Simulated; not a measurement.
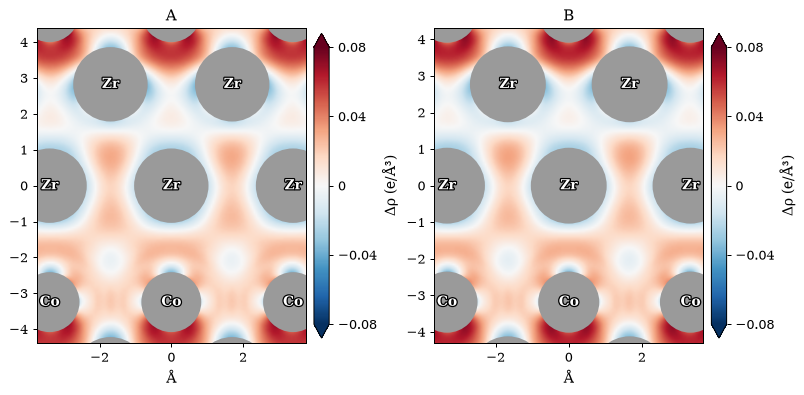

Zr6Al2Co: deformation density on the (11̄0) plane of the conventional cell at two volumes, with the same fractional coordinates and one colour scale. Grey discs cover the cores. Panel A has 106 % of the volume of panel B.

Space group P-62m; computed without spin polarisation. The cell comes from a database of computed structures, not from a measurement.

All numbers below come from DFT PBE, scalar-relativistic, plane waves, PAW.

Q: What changes between the database cell and the scaled one?

A: From B to A, Co–Zr goes from 2.58 to 2.63 Å, and Δρ at its midpoint from +0.042 to +0.039 e/Å³. The pressure is 0.4 GPa in B and −5.4 GPa in A. The rearranged charge is 0.19 e an atom in B and 0.20 e in A.

Run times: 82 s (base cell) and 83 s (scaled cell), on 2 threads of Arm Neoverse N1 (shared host).
